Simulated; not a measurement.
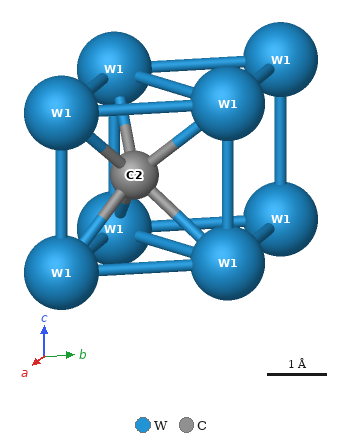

**Figure 1.** The structure as given in the input (ball-and-stick view of the cell of the calculation, seen slightly off an axis; atoms are numbered from 1 in the order of the input). Near neighbours in the crystal (not all of them lie inside the picture): W has 6 C at 2.20 Å and 8 W at 2.84 to 2.91 Å; C has 6 W at 2.20 Å.

# Two runs on WC

System: WC (P-6m2, 2 atoms in the cell).
Method of run 1: Kohn-Sham DFT of a periodic cell, PBEsol with D3(BJ), built-in PAW, no spin polarisation.

The structure derives from an entry of the Crystallography Open Database. Text and figures count atoms from 1; the logs count them from 0 in places.

**Input file, run 1**
```yaml
crystal:
  lattice:
    - [2.9065, 0.0, 0.0]
    - [-1.45325, 2.5171028361, 0.0]
    - [0.0, 0.0, 2.8366]
  atoms:
    - { symbol: W, position: [0.0, 0.0, 0.0] }
    - { symbol: C, position: [0.6666666667, 0.3333333333, 0.5] }
hamiltonian:
  xc: pbesol
  pseudopotentials: { kind: paw }
  dispersion: d3bj
kpoints:
  mp_grid: { grid: [10, 10, 9] }
scf:
  occupations: { method: fermi_dirac, width: 0.05 }
output:
  forces: true
  stress: true
relax:
  f_tol: 0.01
  max_steps: 40
  cell: { stress_tol: 0.05 }
```

Command:
```bash
dft run input.yaml --threads 2 --pin off --max-ram 5632MiB --backend cpu --events-out ev --progress --plain --runs-dir out
```

Hardware: 2 threads of Intel Xeon (Sapphire Rapids), 16 GiB of memory available, shared host.

**Output, shortened to warnings, some set-up lines, iterations and results (run 1)**
```
Basis set: ecut = 420 eV, 405 PW (Γ), exchange–correlation on 40×40×40 points (8 copies of the dense FFT grid, shifted against one another)
Symmetry: 12 space group operations
k-points: 70 of 900 (time reversal used)
Initial density: superposition of atomic densities (neutral atoms: chi_scale 0, normalization atom), corrected by the library's trained network
[...]
SCF iter   1: F=—  HF=-10504.635512 eV  |F-HF|=—  |Δ(HF+E_count)|=         —  Δρ=1.23e-2  dr2=2.78e-2  ethr=1.77e-3  ⟨swp⟩=5.8  Hψ=4552  notcnv=0
SCF iter   2: F=—  HF=-10504.633737 eV  |F-HF|=—  |Δ(HF+E_count)|=   1.77e-3  Δρ=7.90e-3  dr2=1.31e-2  ethr=1.54e-4  ⟨swp⟩=1.0  Hψ=1472  notcnv=0
SCF iter   3: F=—  HF=-10504.631372 eV  |F-HF|=—  |Δ(HF+E_count)|=   2.37e-3  Δρ=8.89e-4  dr2=9.40e-5  ethr=7.31e-5  ⟨swp⟩=2.0  Hψ=1506  notcnv=0
SCF iter   4: F=—  HF=-10504.631325 eV  |F-HF|=—  |Δ(HF+E_count)|=   4.75e-5  Δρ=2.47e-4  dr2=4.54e-6  ethr=5.22e-7  ⟨swp⟩=2.1  Hψ=1441  notcnv=0
SCF iter   5: F=—  HF=-10504.631326 eV  |F-HF|=—  |Δ(HF+E_count)|=   1.19e-6  Δρ=4.38e-5  dr2=1.93e-7  ethr=2.52e-8  ⟨swp⟩=1.3  Hψ=1036  notcnv=0
[... 58 lines ...]
SCF iter   5: F=-10504.649145 eV  HF=-10504.649145 eV  |F-HF|=3.64e-12  |Δ(HF+E_count)|=  1.82e-12  Δρ=1.37e-7  dr2=2.56e-12  ethr=1.00e-12  ⟨swp⟩=1.0  Hψ=910  notcnv=0
SCF iter   6: F=-10504.649145 eV  HF=-10504.649145 eV  |F-HF|=3.64e-12  |Δ(HF+E_count)|=  1.82e-12  Δρ=1.00e-7  dr2=1.37e-12  ethr=1.00e-12  ⟨swp⟩=1.0  Hψ=910  notcnv=0
SCF iter   7: F=-10504.649145 eV  HF=-10504.649145 eV  |F-HF|=0.00e0  |Δ(HF+E_count)|=  7.28e-12  Δρ=3.16e-8  dr2=1.24e-13  ethr=1.00e-12  ⟨swp⟩=4.0  Hψ=3301  notcnv=0
SCF 8 converged in 7 iterations: F = -10504.649145 eV  dr2 = 1.24e-13
relax step   8: F+E_penalty+E_count = -10504.64914544 eV  Δ(F+E_penalty+E_count) = -3.638e-12 eV  max|allowed force component| = 2.220e-16 eV/Å  Δτ_max = 0.0000 Å  P = -0.000 …
basis re-selected at this cell: Δ(F+E_penalty+E_count) = -3.638e-12 eV, ΔP = -0.000 GPa vs the last step (what re-selecting the basis moved, of the pressure what is left beyond the Pulay correction that the steps carried, after the strain that the cell walked since its last selection, with what the …
SCF converged after 7 iterations
Free energy (F): -10504.649145 eV
Harris-Foulkes:  -10504.649145 eV  (|F-HF|=0.00e0)
Internal energy: -10504.647318 eV  (E = F + TS)
E sigma→0 (E₀):  -10504.648232 eV
Entropy (-TS):   -0.001828 eV (-0.914 meV/atom)
Fermi energy:    21.039890 eV
--- Per-component energies (eV) ---
  E_band       = -50.160158
  E_kinetic    = 543.920711
  E_local      = -648.232640  (includes V_loc(G=0)·N_el)
  E_nonlocal   = 28.287399
  E_hartree    = 230.152443
  E_xc         = -315.197215
  E_vxc        = -300.909482  (∫ρ·V_xc dr)
  E_paw        = -8531.022797  (= ΣΔE_a)
  E_vpaw       = -133.530964  (= ΣTr[D̂ρ^β])
  E_aug_tail   = -0.000070  (compensation charges beyond the density's cutoff)
  E_ewald      = -1811.875608
  E_disp       = -0.922435  (pairwise vdW)
  E_core_change = 0.242893  (= ΣΔE_core)
  E_smearing   = -0.001828  (= −TS)
  E_closure    = -0.000000  (closes the sum)
  Σ components = -10504.649145   (vs F -10504.649145, Δ=0.00e0)
--- Forces (eV/Å), atoms counted from 1 ---
  atom   1  W      0.00000000     0.00000000     0.00000000
  atom   2  C      0.00000000     0.00000000     0.00000000
  max |Σ_I F_I| component: 4.44e-16 eV/Å
--- Stress (GPa, compression-positive) ---
       -0.000546      -0.000000      -0.000000
       -0.000000      -0.000546      -0.000000
       -0.000000      -0.000000      -0.000148
  P = ⅓ Tr σ = -0.0004 GPa (-0.004 kbar)
--- Relaxed structure (6 steps of the walk, 6 accepted, 2 SCFs on fresh bases) ---
  F+E_penalty+E_count = -10504.64914544 eV   max|allowed force component| = 2.220e-16 eV/Å   (the final SCF, on the basis selected at the relaxed cell)
  cell:  # Å, volume = 20.2207 Å³
    - [2.8812664304185365, -2.8014889943160693e-18, 2.376481699455081e-34]
    - [-1.4406332152092682, 2.495249923813761, 8.698526736293749e-35]
    - [2.319328397960975e-34, 2.319328397960975e-34, 2.812537690147249]
  atoms:
    - { symbol: W, position: [-3.700743415524895e-17, -1.9128439219546098e-34, 0.0] }
[...]
```

Run 2 used a changed input.

**The two runs side by side**

```tsv
quantity	run 1	run 2
outcome	converged	converged
free energy per atom (eV)	−5252.3246	−5252.1536
energy per atom, smearing taken to zero (eV)	−5252.3241	−5252.1531
pressure (GPa)	0.00	−0.02
volume per atom (Å³)	10.11	10.19
largest force (eV/Å)	0.000	0.000
SCF iterations	52	32
irreducible k-points	70	70
wall time (shared host)	7.6 s	6.8 s
```

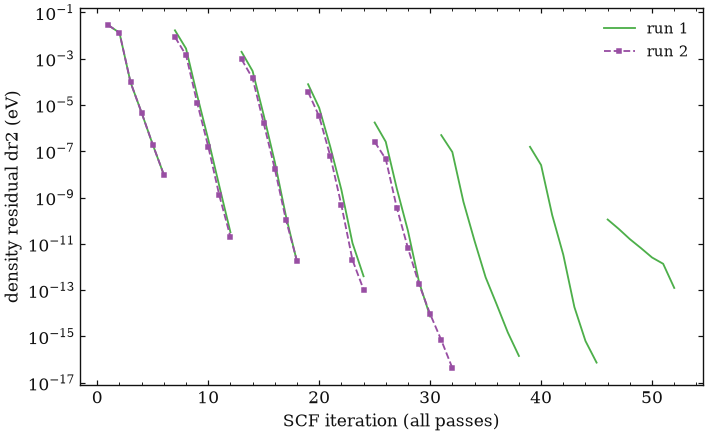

**Figure 2.** Convergence of the two runs: density residual dr2 against the SCF iteration. A break in a curve parts two SCF passes. Run 1 takes 52 iterations in all, and run 2 takes 32.

Which change of the input explains these differences?

The change (lines with − go, lines with + come):
```diff
-  dispersion: d3bj
+  dispersion: d4
```

The total energies belong to different models, so their difference says nothing on which is more stable or more accurate. The volume per atom goes from 10.11 to 10.19 Å³. The SCF takes 32 iterations over all geometry steps against 52.

**Output, shortened to warnings, some set-up lines, iterations and results (run 2)**
```
Basis set: ecut = 420 eV, 405 PW (Γ), exchange–correlation on 40×40×40 points (8 copies of the dense FFT grid, shifted against one another)
Symmetry: 12 space group operations
k-points: 70 of 900 (time reversal used)
Initial density: superposition of atomic densities (neutral atoms: chi_scale 0, normalization atom), corrected by the library's trained network
[...]
SCF iter   1: F=—  HF=-10504.302361 eV  |F-HF|=—  |Δ(HF+E_count)|=         —  Δρ=1.23e-2  dr2=2.78e-2  ethr=1.77e-3  ⟨swp⟩=5.8  Hψ=4552  notcnv=0
SCF iter   2: F=—  HF=-10504.300587 eV  |F-HF|=—  |Δ(HF+E_count)|=   1.77e-3  Δρ=7.90e-3  dr2=1.31e-2  ethr=1.54e-4  ⟨swp⟩=1.0  Hψ=1472  notcnv=0
SCF iter   3: F=—  HF=-10504.298222 eV  |F-HF|=—  |Δ(HF+E_count)|=   2.37e-3  Δρ=8.89e-4  dr2=9.40e-5  ethr=7.31e-5  ⟨swp⟩=2.0  Hψ=1506  notcnv=0
SCF iter   4: F=—  HF=-10504.298174 eV  |F-HF|=—  |Δ(HF+E_count)|=   4.75e-5  Δρ=2.47e-4  dr2=4.54e-6  ethr=5.22e-7  ⟨swp⟩=2.1  Hψ=1441  notcnv=0
SCF iter   5: F=—  HF=-10504.298175 eV  |F-HF|=—  |Δ(HF+E_count)|=   1.19e-6  Δρ=4.38e-5  dr2=1.93e-7  ethr=2.52e-8  ⟨swp⟩=1.3  Hψ=1036  notcnv=0
[... 32 lines ...]
SCF iter   6: F=-10504.307161 eV  HF=-10504.307161 eV  |F-HF|=5.46e-12  |Δ(HF+E_count)|=  1.82e-12  Δρ=8.20e-9  dr2=9.24e-15  ethr=1.00e-12  ⟨swp⟩=1.0  Hψ=910  notcnv=0
SCF iter   7: F=-10504.307161 eV  HF=-10504.307161 eV  |F-HF|=3.64e-12  |Δ(HF+E_count)|=    0.00e0  Δρ=1.87e-9  dr2=6.97e-16  ethr=1.00e-12  ⟨swp⟩=1.0  Hψ=910  notcnv=0
SCF iter   8: F=-10504.307161 eV  HF=-10504.307161 eV  |F-HF|=1.82e-12  |Δ(HF+E_count)|=    0.00e0  Δρ=4.50e-10  dr2=4.32e-17  ethr=1.00e-12  ⟨swp⟩=2.7  Hψ=2636  notcnv=0
SCF 5 converged in 8 iterations: F = -10504.307161 eV  dr2 = 4.32e-17
relax step   5: F+E_penalty+E_count = -10504.30716080 eV  Δ(F+E_penalty+E_count) = +6.783e-4 eV  max|allowed force component| = 1.203e-16 eV/Å  Δτ_max = 0.0000 Å  P = -0.023 …
basis re-selected at this cell: Δ(F+E_penalty+E_count) = +6.783e-4 eV, ΔP = -0.036 GPa vs the last step (what re-selecting the basis moved, of the pressure what is left beyond the Pulay correction that the steps carried, after the strain that the cell walked since its last selection, with what the …
SCF converged after 8 iterations
Free energy (F): -10504.307161 eV
Harris-Foulkes:  -10504.307161 eV  (|F-HF|=1.82e-12)
Internal energy: -10504.305349 eV  (E = F + TS)
E sigma→0 (E₀):  -10504.306255 eV
Entropy (-TS):   -0.001811 eV (-0.906 meV/atom)
Fermi energy:    20.857226 eV
--- Per-component energies (eV) ---
  E_band       = -53.269855
  E_kinetic    = 543.196825
  E_local      = -653.810286  (includes V_loc(G=0)·N_el)
  E_nonlocal   = 28.221001
  E_hartree    = 231.597510
  E_xc         = -314.966721
  E_vxc        = -300.611546  (∫ρ·V_xc dr)
  E_paw        = -8530.960639  (= ΣΔE_a)
  E_vpaw       = -133.460816  (= ΣTr[D̂ρ^β])
  E_aug_tail   = -0.000052  (compensation charges beyond the density's cutoff)
  E_ewald      = -1807.250976
  E_disp       = -0.574903  (pairwise vdW)
  E_core_change = 0.242893  (= ΣΔE_core)
  E_smearing   = -0.001811  (= −TS)
  E_closure    = 0.000000  (closes the sum)
  Σ components = -10504.307161   (vs F -10504.307161, Δ=0.00e0)
--- Forces (eV/Å), atoms counted from 1 ---
  atom   1  W      0.00000000     0.00000000     0.00000000
  atom   2  C     -0.00000000     0.00000000     0.00000000
  max |Σ_I F_I| component: 3.52e-16 eV/Å
--- Stress (GPa, compression-positive) ---
       -0.037846      -0.000000       0.000000
       -0.000000      -0.037846      -0.000000
        0.000000      -0.000000       0.006404
  P = ⅓ Tr σ = -0.0231 GPa (-0.231 kbar)
--- Relaxed structure (4 steps of the walk, 4 accepted, 1 SCFs on fresh bases) ---
  F+E_penalty+E_count = -10504.30716080 eV   max|allowed force component| = 1.203e-16 eV/Å   (the final SCF, on the basis selected at the relaxed cell)
  cell:  # Å, volume = 20.3756 Å³
    - [2.889304313266159, -1.909104733649084e-18, 1.3579895425457605e-34]
    - [-1.4446521566330794, 2.502210934552445, -6.789947712728802e-35]
    - [1.3253305131205572e-34, 0.0, 2.818337259390991]
  atoms:
    - { symbol: W, position: [-3.7007434155248937e-17, 4.080733700169834e-34, -2.967364920549937e-67] }
[...]
```

For both runs: Spin–orbit coupling is left out, which matters for W.
